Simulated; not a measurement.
Input

```
crystal:
  lattice:
    - [4.3910010617, 0.0, 0.0]
    - [-2.1955005309, 3.8027184675, 0.0]
    - [0.0, 0.0, 7.184]
  atoms:
    - { symbol: Ca, position: [0.0, 0.0, 0.0] }
    - { symbol: Cd, position: [0.3333333333, 0.6666666667, 0.6331] }
    - { symbol: Cd, position: [0.6666666667, 0.3333333333, 0.3669] }
    - { symbol: As, position: [0.3333333333, 0.6666666667, 0.2382] }
    - { symbol: As, position: [0.6666666667, 0.3333333333, 0.7618] }
basis:
  ecutwfc: 420
kpoints:
  mp_grid: { grid: [12, 12, 6] }
hamiltonian:
  xc: lda
scf:
  occupations: { method: gaussian, width: 0.01 }
output:
  forces: true
  stress: true
  eigenvalues: true
  write_density: true
  write_potential: true
  elf: true
  volumetric_format: npy
relax:
  adjacent_minimum: "off"
  f_tol: 0.005
  max_steps: 80
  cell: { stress_tol: 0.05 }
```

Command:

```sh
dft run input.yaml --threads 1 --pin off --max-ram 2560MiB --backend cpu --events-out ev --progress --plain --runs-dir out
```

Below, planes, directions and counts refer to the conventional cell (a = 4.32 Å, b = 4.32 Å, c = 6.98 Å, α = 90.00°, β = 90.00°, γ = 120.00°).

The fields are those of the run's last geometry, not of the input's.

Space group P-3m1.

Level of theory: DFT LDA, scalar-relativistic, plane waves, PAW.

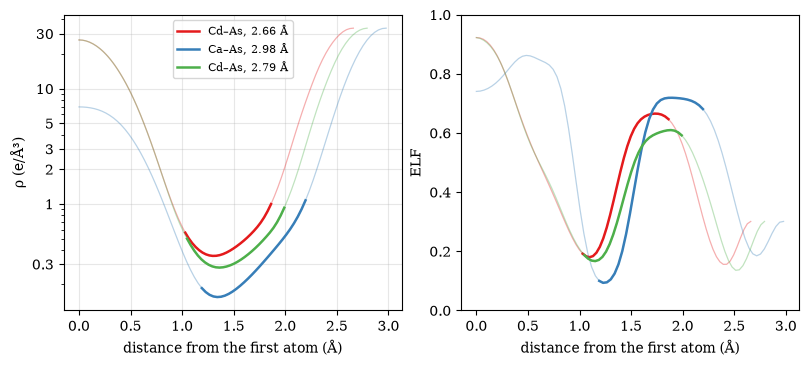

CaCd$_{2}$As$_{2}$. Valence electron density and ELF along straight lines between neighbouring atoms. Thin, pale parts lie inside the atomic spheres.

The density is the valence pseudo-density of a PAW calculation; it isn't the true density close to the nuclei.

Question: Compare the contacts.

Answer: Cd–As (2.66 Å): the density is about 0.35 e/Å³ at the midpoint; the ELF is about 0.35 at the midpoint and 0.20 at its lowest between the atoms.
Ca–As (2.98 Å): ρ at the midpoint is about 0.17 e/Å³, with its minimum of 0.16 e/Å³ about 1.3 Å from Ca; the ELF is about 0.35 at the midpoint.
Cd–As (2.79 Å): ρ at the midpoint is about 0.28 e/Å³; the ELF is about 0.35 at the midpoint and 0.15 at its lowest between the atoms.

Cost: a run of the LDA cell relaxation behind this (5 atoms in its input) needed 4.6 min of wall time on one thread of Arm Neoverse V1, with a peak memory of 0.63 GiB. The host was shared, and the program was a development build.
